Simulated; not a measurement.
# Field-gradient calculation, with input and output: Y₂Ti₂O₇ (part 1 of 2)

System: Y₂Ti₂O₇ (Fd-3m, 22 atoms in the cell).
Method: DFT, PBE, plane waves, PAW, no spin polarisation.

The structure derives from an entry of the Crystallography Open Database. Some settings of this run were made unusual or wrong on purpose.

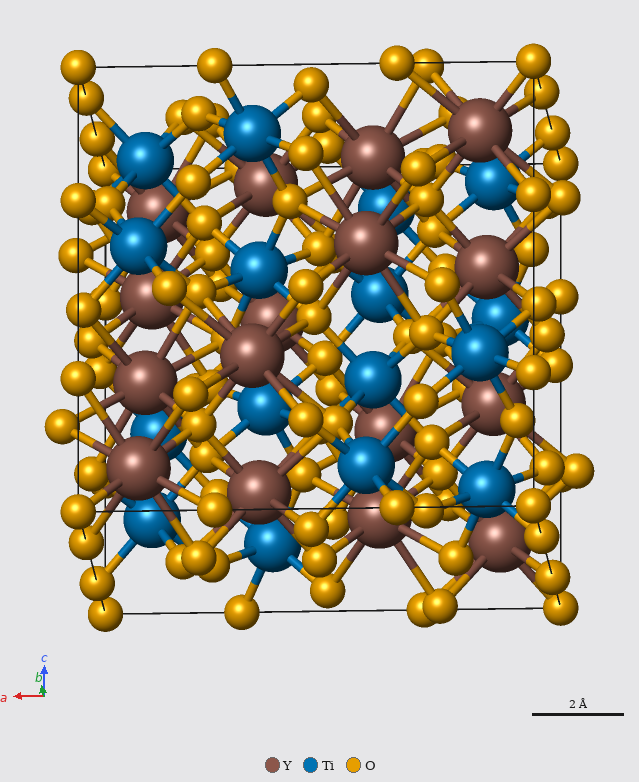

**Figure 1.** The structure as given in the input (ball-and-stick view of the cell 4 times as large as that of the calculation, set on its symmetry axes, seen at an oblique angle; bonded neighbours outside the cell are drawn too).

Input:
```yaml
crystal:
  lattice:
    - [0.0, 5.0493, 5.0493]
    - [5.0493, 0.0, 5.0493]
    - [5.0493, 5.0493, 0.0]
  atoms:
    - { symbol: "Y", position: [0.125, 0.125, 0.125] }
    - { symbol: "Y", position: [0.625, 0.125, 0.125] }
    - { symbol: "Y", position: [0.125, 0.125, 0.625] }
    - { symbol: "Y", position: [0.125, 0.625, 0.125] }
    - { symbol: Ti, position: [0.625, 0.625, 0.625] }
    - { symbol: Ti, position: [0.125, 0.625, 0.625] }
    - { symbol: Ti, position: [0.625, 0.625, 0.125] }
    - { symbol: Ti, position: [0.625, 0.125, 0.625] }
    - { symbol: O, position: [0.5497, 0.9503, 0.9503] }
    - { symbol: O, position: [0.7003, 0.2997, 0.7003] }
    - { symbol: O, position: [0.9503, 0.5497, 0.5497] }
    - { symbol: O, position: [0.2997, 0.7003, 0.2997] }
    - { symbol: O, position: [0.9503, 0.5497, 0.9503] }
    - { symbol: O, position: [0.7003, 0.7003, 0.2997] }
    - { symbol: O, position: [0.5497, 0.9503, 0.5497] }
    - { symbol: O, position: [0.2997, 0.2997, 0.7003] }
    - { symbol: O, position: [0.7003, 0.2997, 0.2997] }
    - { symbol: O, position: [0.9503, 0.9503, 0.5497] }
    - { symbol: O, position: [0.2997, 0.7003, 0.7003] }
    - { symbol: O, position: [0.5497, 0.5497, 0.9503] }
    - { symbol: O, position: [0.0, 0.0, 0.0] }
    - { symbol: O, position: [0.25, 0.25, 0.25] }
kpoints:
  mp_grid: { grid: [4, 4, 4] }
scf:
  occupations: { method: fermi_dirac, width: 0.02 }
  max_iter: 75
hamiltonian:
  xc: pbe
  pseudopotentials: { kind: paw }
output:
  forces: true
  stress: true
  populations: true
  efg:
    quadrupole_moments_barn: { Ti: 0.247, O: -0.02558 }
    contact_densities: true
basis:
  ecutrho_ratio: 1
```

Hardware: 1 thread of Intel Xeon (Granite Rapids), 64 GiB of memory available, shared host.

Run as:
```bash
dft run input.yaml --threads 1 --pin off --max-ram 2560MiB --backend cpu --events-out ev --progress --plain --runs-dir out
```

Output:
```
Warning: basis.ecutrho_ratio = 1 (ecutrho = 420 eV) is below the records' recommended 1680 eV
settings of this run that can trade accuracy for cost: basis.ecutrho_ratio < 4. Do not mix this run's numbers with those of runs without the same settings; the input reference describes each key
Y: output.efg is read without spin–orbit coupling, which moves field gradients at and beside such atoms by some per cent and up to a factor of two; PAW files take it under magnetization.noncollinear and magnetization.spin_orbit
Engine: dft, x86_64-unknown-linux-gnu
Pseudopotentials: kind: paw
Pseudopotential: Y, paw, valence charge 11, recommended cutoff 420 eV (normal), Y.paw
Pseudopotential: Ti, paw, valence charge 12, recommended cutoff 420 eV (normal), Ti.paw
Pseudopotential: O, paw, valence charge 6, recommended cutoff 420 eV (normal), O.paw
Functional definition: PBE
  parameter kappa = 0.804
  parameter beta = 0.06672455060314922
  exchange = pbe_x(kappa = kappa, mu = beta*pi^2/3)
  correlation = pbe_c(beta = beta)
Crystal: 22 atoms, lattice volume = 257.468 Å³
Basis set: ecut = 420 eV, 5029 PW (Γ), exchange–correlation on 72×72×72 points (8 copies of the dense FFT grid, shifted against one another)
Bands: 110, of which v1, the nominal top of the filled ones, is band 88 counted from 1 (87 counted from 0)
Symmetry: 48 space group operations
Space group: Fd-3m (ITA 227), of the structure as read, at distance tolerance 6.4e-5 Å
k-points: 8 of 64
Non-local potential: Y, projectors of the file, l = 0: 3, l = 1: 2, l = 2: 2, l = 3: 1
Non-local potential: Ti, projectors of the file, l = 0: 3, l = 1: 2, l = 2: 3, l = 3: 1
Non-local potential: O, projectors of the file, l = 0: 2, l = 1: 2, l = 2: 1
PAW form: soft (Blöchl's): semilocal exchange-correlation on the pseudo side does not see the compensation charge
PAW one-centre angular grid: Y, 590 points (default); XC on 64 Gauss nodes
PAW one-centre angular grid: Ti, 590 points (default); XC on 64 Gauss nodes
PAW one-centre angular grid: O, 110 points (default); XC on 64 Gauss nodes
Initial density: superposition of atomic densities (neutral atoms: chi_scale 0, normalization atom), corrected by the library's trained network
Initial wavefunctions: pseudopotential atomic-orbital guess
Functional: x = pbe(κ = 0.804, μ = 0.2195149727645171), c = pbe(β = 0.06672455060314922)
SCF iter   1: F=—  HF=-33382.046422 eV  |F-HF|=—  |Δ(HF+E_count)|=         —  Δρ=9.55e-3  dr2=1.77e-1  ethr=1.77e-3  ⟨swp⟩=5.1  Hψ=3244  notcnv=0  defer=22
preconditioner: auto → Resta (q_TF=auto, 2.561 Å⁻¹)  ε∞=5.2  [insulator: Δε(μ)=3.210 eV  Ē_g=13.119 eV  σ=0.020 eV  W_gap=1.00  n_scr=64 (ndim 8)  ℏωp=27.0 eV  f_vac=0.022  D(μ)=0.00/eV (n_scr^D=0)  ε∞_Penn≈5.2]
SCF iter   2: F=—  HF=-33382.024257 eV  |F-HF|=—  |Δ(HF+E_count)|=   2.22e-2  Δρ=4.52e-3  dr2=3.06e-2  ethr=1.00e-4  ⟨swp⟩=2.6  Hψ=1535  notcnv=0  defer=104
SCF iter   3: F=—  HF=-33382.021178 eV  |F-HF|=—  |Δ(HF+E_count)|=   3.08e-3  Δρ=1.88e-3  dr2=2.97e-3  ethr=1.74e-5  ⟨swp⟩=2.0  Hψ=1184  notcnv=0  defer=104
SCF iter   4: F=—  HF=-33382.023221 eV  |F-HF|=—  |Δ(HF+E_count)|=   2.04e-3  Δρ=6.54e-4  dr2=3.68e-4  ethr=1.69e-6  ⟨swp⟩=2.0  Hψ=1206  notcnv=0  defer=104
SCF iter   5: F=—  HF=-33382.023527 eV  |F-HF|=—  |Δ(HF+E_count)|=   3.06e-4  Δρ=1.53e-4  dr2=6.44e-5  ethr=2.09e-7  ⟨swp⟩=2.1  Hψ=1399  notcnv=0  defer=104
SCF iter   6: F=—  HF=-33382.033761 eV  |F-HF|=—  |Δ(HF+E_count)|=   1.02e-2  Δρ=1.13e-4  dr2=2.63e-5  ethr=3.66e-8  ⟨swp⟩=2.0  Hψ=1509  notcnv=0  defer=104
SCF iter   7: F=—  HF=-33382.033768 eV  |F-HF|=—  |Δ(HF+E_count)|=   7.65e-6  Δρ=2.72e-5  dr2=1.85e-6  ethr=1.50e-8  ⟨swp⟩=2.0  Hψ=1208  notcnv=0  defer=104
SCF iter   8: F=—  HF=-33382.033768 eV  |F-HF|=—  |Δ(HF+E_count)|=   4.61e-7  Δρ=1.37e-5  dr2=1.90e-7  ethr=1.05e-9  ⟨swp⟩=2.1  Hψ=1218  notcnv=0  defer=104
SCF iter   9: F=-33382.033768 eV  HF=-33382.033768 eV  |F-HF|=7.50e-9  |Δ(HF+E_count)|=   1.89e-7  Δρ=3.15e-6  dr2=1.07e-8  ethr=5.68e-11  ⟨swp⟩=11.6  Hψ=3314  notcnv=0
SCF 1 converged in 9 iterations: F = -33382.033768 eV  dr2 = 1.07e-8
  greatest PAW one-centre occupation: 1.000 electrons in one spin orbital (limit 2), on the Ti atom at site 6 (counted from 0), in its partial waves of l = 0
```

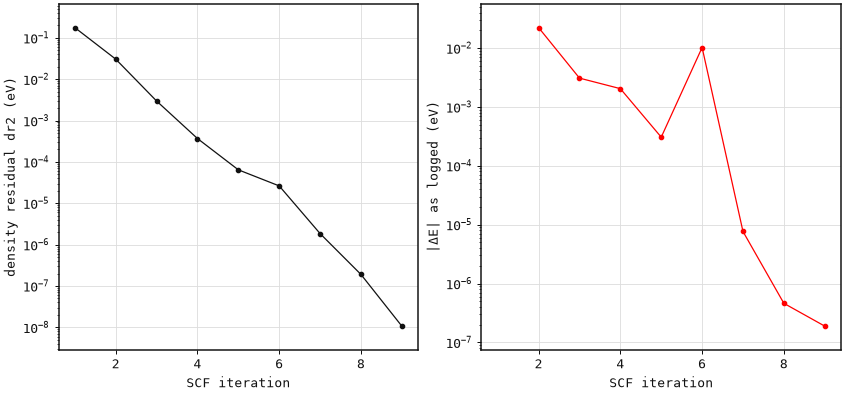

**Figure 2.** Convergence of the self-consistent field: density residual dr2 and size of the energy change against the SCF iteration. The residual falls at every step.

```
SCF converged after 9 iterations
Free energy (F): -33382.033768 eV
Harris-Foulkes:  -33382.033768 eV  (|F-HF|=7.50e-9)
Internal energy: -33382.033768 eV  (E = F + TS)
E sigma→0 (E₀):  -33382.033768 eV
Fermi energy:    11.248435 eV
--- Per-component energies (eV) ---
  E_band       = -991.743403
  E_kinetic    = 4786.283850
  E_local      = -10283.757989  (includes V_loc(G=0)·N_el)
  E_nonlocal   = 882.700750
  E_hartree    = 3815.866291
  E_xc         = -2138.243127
  E_vxc        = -2629.801846  (∫ρ·V_xc dr)
  E_paw        = -17697.046746  (= ΣΔE_a)
  E_vpaw       = -1380.712221  (= ΣTr[D̂ρ^β])
  E_aug_tail   = 1.806549  (compensation charges beyond the density's cutoff)
  E_ewald      = -12749.643346
  E_smearing   = -0.000000  (= −TS)
  E_closure    = 0.000000  (closes the sum)
  Σ components = -33382.033768   (vs F -33382.033768, Δ=0.00e0)
--- Forces (eV/Å), atoms counted from 1 ---
  atom   1  Y     -0.00000000     0.00000000     0.00000000
  atom   2  Y     -0.00000000     0.00000000     0.00000000
  atom   3  Y     -0.00000000     0.00000000     0.00000000
  atom   4  Y     -0.00000000     0.00000000     0.00000000
  atom   5  Ti     0.00000000    -0.00000000     0.00000000
  atom   6  Ti    -0.00000000    -0.00000000    -0.00000000
  atom   7  Ti    -0.00000000    -0.00000000    -0.00000000
  atom   8  Ti    -0.00000000    -0.00000000     0.00000000
  atom   9  O      0.49157869     0.00000000     0.00000000
  atom  10  O      0.00000000     0.49157869     0.00000000
  atom  11  O     -0.49157869     0.00000000     0.00000000
  atom  12  O     -0.00000000    -0.49157869     0.00000000
  atom  13  O     -0.00000000     0.49157869    -0.00000000
  atom  14  O      0.00000000    -0.00000000     0.49157869
  atom  15  O     -0.00000000    -0.49157869    -0.00000000
  atom  16  O     -0.00000000     0.00000000    -0.49157869
  atom  17  O     -0.49157869    -0.00000000    -0.00000000
  atom  18  O     -0.00000000     0.00000000     0.49157869
  atom  19  O      0.49157869    -0.00000000    -0.00000000
  atom  20  O      0.00000000     0.00000000    -0.49157869
  atom  21  O      0.00000000    -0.00000000     0.00000000
  atom  22  O      0.00000000    -0.00000000     0.00000000
  max |Σ_I F_I| component: 7.74e-16 eV/Å
--- Stress (GPa, compression-positive) ---
        9.582704       0.000000       0.000000
        0.000000       9.582704      -0.000000
       -0.000000       0.000000       9.582704
  P = ⅓ Tr σ = 9.5827 GPa (95.827 kbar)
```

The run behind this (22 atoms in its input) took 15 s (wall time) on one thread of Intel Xeon 6975P-C (Granite Rapids). The machine was shared, and the program was a development build.
